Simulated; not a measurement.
# Run report: SrHfO₃, band-structure calculation

The run: band-structure calculation of SrHfO₃ (P4mm, 5 atoms in the cell). Method and program: DFT, PBE, plane waves, PAW, no spin polarisation.

The structure derives from a Materials Project entry. The geometry comes from this level: r2SCAN (a point of a series of strains). It belongs to a series of runs on one base structure; here: hydrostatic strain -0.5%. Figures and captions count atoms from 1; the log counts them from 0 in places.

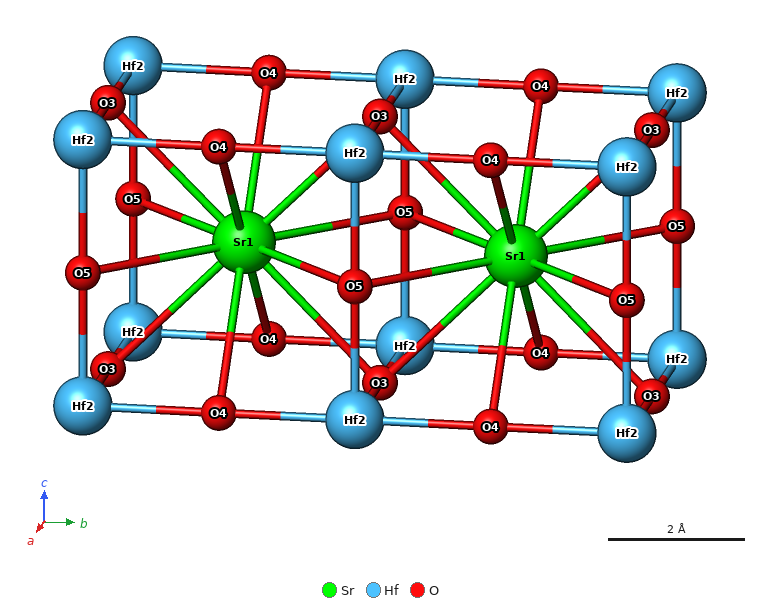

**Figure 1.** The input geometry (ball-and-stick view of the cell of the calculation, repeated 1 × 2 × 1, seen slightly off an axis; atoms are numbered from 1 in the order of the input).

Summary

| quantity | value |
| --- | --- |
| outcome | converged |
| space group (tolerance 0.01 Å) | P4mm (99) |
| electrons treated | 54 |
| free energy | −20976.8887 eV |
| Fermi energy | 13.102 eV |
| gap on the k-point mesh | 3.85 eV |
| pressure | 6.72 GPa |
| largest force (length of the vector) | 0.002 eV/Å |
| hardware | 4 threads of AMD EPYC (Zen 3), 32 GiB of memory available, shared host |
| wall time | 4.8 s (CPU time 17 s) |
| peak memory | 0.43 GiB |

Notes

Spin–orbit coupling is left out, which matters for Hf. The cell is under a pressure of 6.7 GPa at this level, so it is not at its volume of zero pressure.

Input file
```yaml
crystal:
  lattice:
    - [4.0962533238, 0.0, 0.0]
    - [0.0, 4.0962533238, 0.0]
    - [0.0, 0.0, 4.0983083963]
  atoms:
    - { symbol: Sr, position: [0.5, 0.5, 0.4899381967] }
    - { symbol: Hf, position: [0.0, 0.0, 0.9890266908] }
    - { symbol: O, position: [0.5, 0.0, 0.9881677742] }
    - { symbol: O, position: [0.0, 0.5, 0.9881677742] }
    - { symbol: O, position: [0.0, 0.0, 0.4887005641] }
kpoints:
  mp_grid: { grid: [6, 6, 6] }
  band_path:
    path:
      - [0.0, 0.0, 0.0]
      - [0.0, 0.5, 0.0]
      - [0.5, 0.5, 0.0]
      - [0.0, 0.0, 0.5]
      - [0.0, 0.5, 0.5]
      - [0.5, 0.5, 0.5]
    npoints: 1
hamiltonian:
  xc: pbe
scf:
  occupations: { method: fermi_dirac, width: 0.02 }
  n_extra_bands: 5
output:
  forces: true
  stress: true
  eigenvalues: true
  write_density: true
  write_potential: true
  elf: true
  volumetric_format: npy
```

Command:
```bash
dft run input.yaml --threads 4 --pin off --max-ram 4608MiB --backend cpu --events-out ev --progress --plain --runs-dir out
```

The program's output
```
scf.n_extra_bands = 5 over 27 filled bands (N_el = 54.0): the run solves 32 bands
Engine: dft, x86_64-unknown-linux-gnu
Pseudopotentials: kind: paw
Pseudopotential: Sr, paw, valence charge 10, recommended cutoff 420 eV (normal), Sr.paw
Pseudopotential: Hf, paw, valence charge 26, recommended cutoff 420 eV (normal), Hf.paw
Pseudopotential: O, paw, valence charge 6, recommended cutoff 420 eV (normal), O.paw
Functional definition: PBE
  parameter kappa = 0.804
  parameter beta = 0.06672455060314922
  exchange = pbe_x(kappa = kappa, mu = beta*pi^2/3)
  correlation = pbe_c(beta = beta)
Crystal: 5 atoms, lattice volume = 68.767 Å³
Basis set: ecut = 420 eV, 1357 PW (Γ), exchange–correlation on 60×60×60 points (8 copies of the dense FFT grid, shifted against one another)
Bands: 32, of which v1, the nominal top of the filled ones, is band 27 counted from 1 (26 counted from 0)
Symmetry: 8 space group operations
Space group: P4mm (ITA 99), of the structure as read, at distance tolerance 4.1e-5 Å
k-points: 40 of 216 (time reversal used)
Non-local potential: Sr, projectors of the file, l = 0: 3, l = 1: 2, l = 2: 2
Non-local potential: Hf, projectors of the file, l = 0: 3, l = 1: 2, l = 2: 2, l = 3: 3
Non-local potential: O, projectors of the file, l = 0: 2, l = 1: 2, l = 2: 1
PAW form: soft (Blöchl's): semilocal exchange-correlation on the pseudo side does not see the compensation charge
PAW one-centre angular grid: Sr, 110 points (default); XC on 64 Gauss nodes
PAW one-centre angular grid: Hf, 590 points (default); XC on 64 Gauss nodes
PAW one-centre angular grid: O, 110 points (default); XC on 64 Gauss nodes
Initial density: superposition of atomic densities (neutral atoms: chi_scale 0, normalization atom), corrected by the library's trained network
Initial wavefunctions: pseudopotential atomic-orbital guess
Functional: x = pbe(κ = 0.804, μ = 0.2195149727645171), c = pbe(β = 0.06672455060314922)
SCF iter   1: F=—  HF=-20976.883927 eV  |F-HF|=—  |Δ(HF+E_count)|=         —  Δρ=1.30e-3  dr2=1.12e-3  ethr=1.77e-3  ⟨swp⟩=8.3  Hψ=5927  notcnv=0
preconditioner: auto → Resta (q_TF=auto, 2.621 Å⁻¹)  ε∞=4.5  [insulator: Δε(μ)=3.822 eV  Ē_g=16.955 eV  σ=0.020 eV  W_gap=1.00  n_scr=18 (ndim 8)  ℏωp=31.7 eV  f_vac=0.016  D(μ)=0.00/eV (n_scr^D=0)  ε∞_Penn≈4.5]
SCF iter   2: F=—  HF=-20976.888706 eV  |F-HF|=—  |Δ(HF+E_count)|=   4.78e-3  Δρ=1.04e-3  dr2=6.74e-4  ethr=2.08e-6  ⟨swp⟩=3.1  Hψ=3261  notcnv=0  defer=13
SCF iter   3: F=—  HF=-20976.888666 eV  |F-HF|=—  |Δ(HF+E_count)|=   3.95e-5  Δρ=3.44e-4  dr2=3.00e-5  ethr=1.25e-6  ⟨swp⟩=2.0  Hψ=2131  notcnv=0  defer=16
SCF iter   4: F=—  HF=-20976.888677 eV  |F-HF|=—  |Δ(HF+E_count)|=   1.07e-5  Δρ=1.59e-4  dr2=9.38e-6  ethr=5.55e-8  ⟨swp⟩=2.7  Hψ=2250  notcnv=0  defer=16
SCF iter   5: F=—  HF=-20976.888689 eV  |F-HF|=—  |Δ(HF+E_count)|=   1.18e-5  Δρ=7.83e-5  dr2=1.87e-6  ethr=1.74e-8  ⟨swp⟩=2.0  Hψ=2220  notcnv=0  defer=16
SCF iter   6: F=—  HF=-20976.888690 eV  |F-HF|=—  |Δ(HF+E_count)|=   1.22e-6  Δρ=2.20e-5  dr2=2.82e-7  ethr=3.47e-9  ⟨swp⟩=2.6  Hψ=2211  notcnv=0  defer=16
SCF iter   7: F=-20976.888690 eV  HF=-20976.888690 eV  |F-HF|=5.75e-10  |Δ(HF+E_count)|=   2.10e-7  Δρ=5.17e-6  dr2=2.39e-8  ethr=1.85e-10  ⟨swp⟩=13.0  Hψ=9654  notcnv=0
SCF 1 converged in 7 iterations: F = -20976.888690 eV  dr2 = 2.39e-8
  greatest PAW one-centre occupation: 0.999 electrons in one spin orbital (limit 2), on the Hf atom at site 1 (counted from 0), in its partial waves of l = 0
```

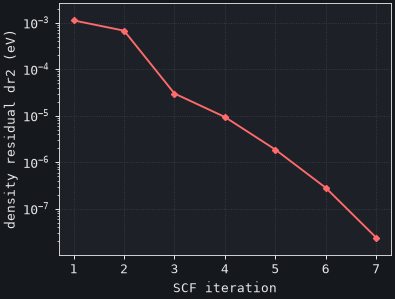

**Figure 2.** Convergence of the self-consistent field: density residual dr2 against the SCF iteration. The residual falls at every step.

```
NSCF: frozen V_eff on 6 k-points
SCF converged after 7 iterations
Free energy (F): -20976.888690 eV
Harris-Foulkes:  -20976.888690 eV  (|F-HF|=5.75e-10)
Internal energy: -20976.888690 eV  (E = F + TS)
E sigma→0 (E₀):  -20976.888690 eV
Fermi energy:    13.102237 eV
--- Per-component energies (eV) ---
  E_band       = -108.201623
  E_kinetic    = 1197.282569
  E_local      = -8220.778851  (includes V_loc(G=0)·N_el)
  E_nonlocal   = -896.139850
  E_hartree    = 3626.682973
  E_xc         = -697.801087
  E_vxc        = -714.703322  (∫ρ·V_xc dr)
  E_paw        = -10098.083945  (= ΣΔE_a)
  E_vpaw       = 1272.762493  (= ΣTr[D̂ρ^β])
  E_aug_tail   = 0.007443  (compensation charges beyond the density's cutoff)
  E_ewald      = -5888.057942
  E_smearing   = -0.000000  (= −TS)
  E_closure    = -0.000000  (closes the sum)
  Σ components = -20976.888690   (vs F -20976.888690, Δ=0.00e0)
--- Forces (eV/Å), atoms counted from 1 ---
  atom   1  Sr     0.00000000     0.00000000    -0.00002851
  atom   2  Hf     0.00000000     0.00000000    -0.00003393
  atom   3  O      0.00000000     0.00000000    -0.00091618
  atom   4  O      0.00000000     0.00000000    -0.00091618
  atom   5  O     -0.00000000     0.00000000     0.00190522
  max |Σ_I F_I| component: 1.04e-5 eV/Å
--- Stress (GPa, compression-positive) ---
        6.769509       0.000000      -0.000000
        0.000000       6.769509       0.000000
        0.000000       0.000000       6.617761
  P = ⅓ Tr σ = 6.7189 GPa (67.189 kbar)
--- Band table (eV; the first three rows and the last of 40) ---
  k-point 0: bands = ["-48.3607", "-22.0960", "-17.2357", "-17.2357", "-17.2351", "-5.8094", "-5.1288", "-5.1264", "-4.0577", "-4.0573", "-4.0573", "1.7943", "1.7943", "1.7943", "1.8396", "1.8396", "1.8396", "1.8464", "9.1809", "9.1844", "9.1844", "10.1939", "10.1954", "10.1954", "11.0049", "11.0066", "11.0066", "15.0188", "15.0188", "15.0213", "15.9492", "16.2450"]
  k-point 1: bands = ["-48.3605", "-22.0938", "-17.2770", "-17.2343", "-17.2343", "-5.8221", "-5.1225", "-5.0052", "-4.0523", "-4.0523", "-3.9204", "1.7954", "1.7954", "1.8150", "1.8389", "1.8425", "1.8425", "1.8462", "8.8065", "9.1395", "9.1395", "9.9270", "9.9270", "10.0091", "10.1900", "10.9248", "10.9248", "15.1413", "15.6711", "15.6711", "16.4974", "16.6471"]
  k-point 2: bands = ["-48.3601", "-22.0893", "-17.3585", "-17.2314", "-17.2314", "-5.9494", "-5.1096", "-4.5736", "-4.0422", "-4.0422", "-3.6973", "1.7972", "1.7972", "1.8374", "1.8456", "1.8487", "1.8487", "1.8731", "7.7221", "9.0679", "9.0679", "9.2559", "9.4391", "9.4391", "9.6818", "10.8354", "10.8354", "15.4266", "17.0280", "17.0280", "17.3144", "17.4581"]
  k-point 39: bands = ["-48.3585", "-22.0661", "-17.3921", "-17.3921", "-17.3905", "-4.2862", "-4.2862", "-4.2856", "-4.2190", "-4.2181", "-4.2181", "1.8441", "1.8619", "1.8619", "1.8619", "1.9402", "1.9407", "1.9407", "6.7274", "7.2530", "7.2575", "7.6660", "7.6696", "7.6696", "11.1709", "11.1709", "11.1719", "17.4587", "17.4587", "17.4610", "19.5510", "19.5510"]
```

File bands.tsv
```
# k_distance	band_0	band_1	band_2	band_3	band_4	band_5	band_6	band_7	band_8	band_9	band_10	band_11	band_12	band_13	band_14	band_15	band_16	band_17	band_18	band_19	band_20	band_21	band_22	band_23	band_24	band_25	band_26	band_27	band_28	band_29	band_30	band_31
# fermi_ev = 13.102237
# lock_threshold_ev = 1e-6
# [0, 0, 0] at k_distance = 0.000000
# [0, 0.5, 0] at k_distance = 0.766943
# [0.5, 0.5, 0] at k_distance = 1.533886
# [0, 0, 0.5] at k_distance = 2.862048
# [0, 0.5, 0.5] at k_distance = 3.628991
# [0.5, 0.5, 0.5] at k_distance = 4.395934
# levels_relative_to = fermi_ev
# free_energy_ev = -20976.888690
# largest_residual_norms_ev = 4.141e-4 1.090e-3 4.983e-4 6.480e-4 4.623e-4 5.748e-4 1.093e-3 1.065e-3 7.822e-4 9.624e-4 1.057e-3 1.096e-3 8.797e-4 6.838e-4 8.156e-4 8.065e-4 6.444e-4 7.912e-4 1.874e-3 1.376e-3 2.598e-3 1.531e-3 1.539e-3 1.889e-3 2.110e-3 1.578e-3 1.502e-3 1.289e-3 1.381e-3 1.830e-3 1.768e-3 2.777e-3
0.000000	-61.462912	-35.198266	-30.337936	-30.337936	-30.337386	-18.911633	-18.231080	-18.228679	-17.159939	-17.159560	-17.159560	-11.307963	-11.307963	-11.307899	-11.262686	-11.262593	-11.262593	-11.255803	-3.921315	-3.917858	-3.917858	-2.908288	-2.906818	-2.906818	-2.097355	-2.095600	-2.095600	1.916588	1.916588	1.919058	2.846994	3.142791
0.766943	-61.462181	-35.189252	-30.502038	-30.332135	-30.331582	-19.124499	-18.203451	-17.409357	-17.139546	-17.139252	-16.704758	-11.304400	-11.304307	-11.265439	-11.256914	-11.250101	-11.249977	-11.185895	-6.041445	-4.112274	-4.014689	-4.013535	-3.940372	-3.936843	-3.566242	-2.299702	-2.298096	2.501550	4.659190	4.783898	4.803282	4.804132
1.533886	-61.461454	-35.177595	-30.501642	-30.501642	-30.326172	-18.446887	-17.959207	-17.959207	-17.108716	-16.653342	-16.653342	-11.296489	-11.255836	-11.252959	-11.252959	-11.239635	-11.164357	-11.164357	-6.254498	-6.132336	-5.865676	-4.404427	-4.404427	-3.326048	-3.326048	-2.752456	-2.001612	4.714142	4.714142	4.894749	5.175215	6.471909
2.862048	-61.462187	-35.189314	-30.500499	-30.332171	-30.332171	-19.125790	-18.205408	-17.409966	-17.139392	-17.139392	-16.705508	-11.304356	-11.304356	-11.265523	-11.256909	-11.250128	-11.250128	-11.186484	-6.036401	-4.113162	-4.009629	-4.009629	-3.937466	-3.937466	-3.566130	-2.297564	-2.297564	2.502432	4.657911	4.778831	4.796531	4.796531
3.628991	-61.461460	-35.177653	-30.501683	-30.500107	-30.326763	-18.450988	-17.960883	-17.959319	-17.108361	-16.652870	-16.652061	-11.296591	-11.255834	-11.253034	-11.252979	-11.239608	-11.164990	-11.164466	-6.253028	-6.129981	-5.862403	-4.402665	-4.399811	-3.327886	-3.327870	-2.749314	-2.002950	4.709790	4.715051	4.895406	5.170228	6.467468
4.395934	-61.460740	-35.168377	-30.494351	-30.494351	-30.492775	-17.388415	-17.388415	-17.387804	-17.321199	-17.320305	-17.320305	-11.258184	-11.240318	-11.240297	-11.240297	-11.162078	-11.161514	-11.161514	-6.374829	-5.849197	-5.844693	-5.436232	-5.432660	-5.432660	-1.931307	-1.931307	-1.930300	4.356442	4.356442	4.358740	6.448802	6.448802
```

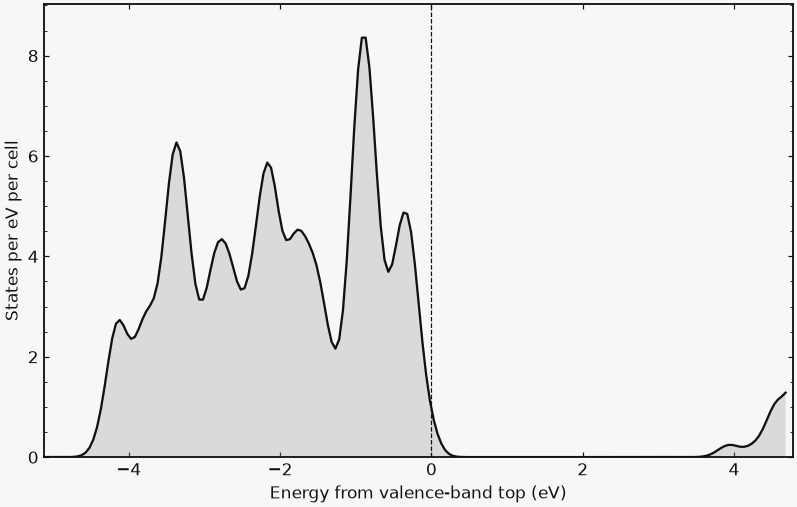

**Figure 3.** Density of states (the curve is built from the levels of the k mesh with Gaussians 0.3 eV wide, which also blur the band edges), with energies from the valence-band top. There is a gap of 3.85 eV on the k-point mesh. Small ripples come from the finite k-point mesh.

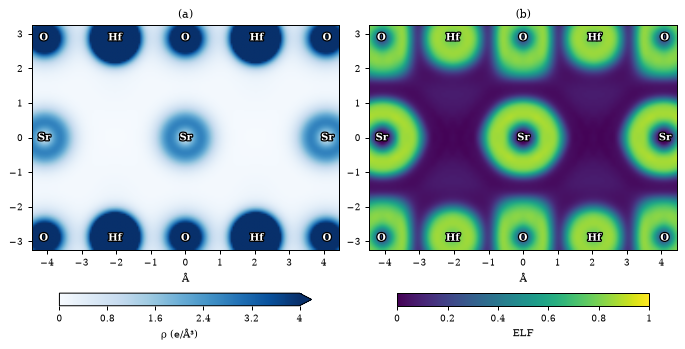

**Figure 4.** (a) valence pseudo-density; (b) electron localisation function on the (101̄) plane of the conventional cell. Atoms in the plane: Sr, Hf and O. Hf–O (2.05 Å): ρ at the midpoint is about 0.84 e/Å³; the ELF peaks at about 0.85 in the valence shell of O, 0.6 Å from its nucleus, and drops to about 0.20 between the two atoms. Sr–O (2.90 Å): the density is about 0.11 e/Å³ at the midpoint; the ELF is about 0.05 at the midpoint (two separate closed shells). Away from the nuclei the density in this plane falls to 0.03 e/Å³ at its lowest. The strong features right at Sr and Hf lie inside the PAW spheres (semicore, d or f shells) and say nothing about bonding. In a PAW calculation such maps are meaningful between the atoms, not at the nuclei.

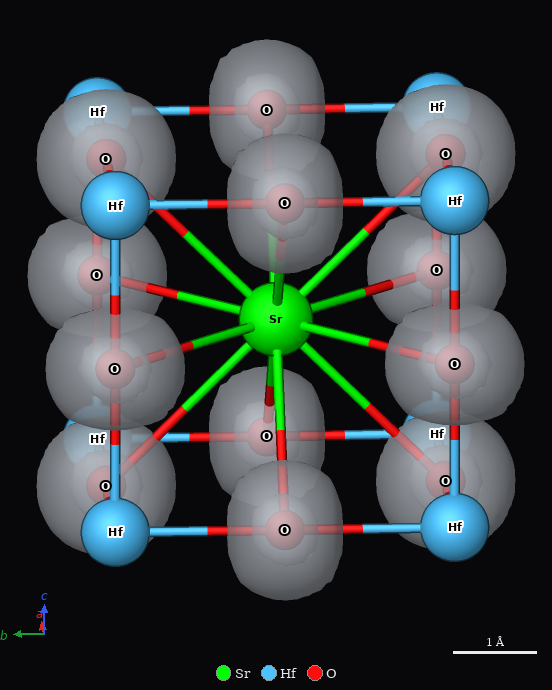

**Figure 5.** Isosurface of the electron localisation function at 0.75 (grey), seen at an oblique angle. Core shells and regions of very low density are left out. Sticks mark near contacts. The outline is the cell set on symmetry axes. Values along some short contacts: Hf–O (2.05 Å): the ELF peaks at about 0.85 in the valence shell of O, 0.6 Å from its nucleus, and drops to about 0.15 between the two atoms. Sr–O (2.89 Å): the ELF is about 0.05 at the midpoint (ionic bonding with no shared pair).
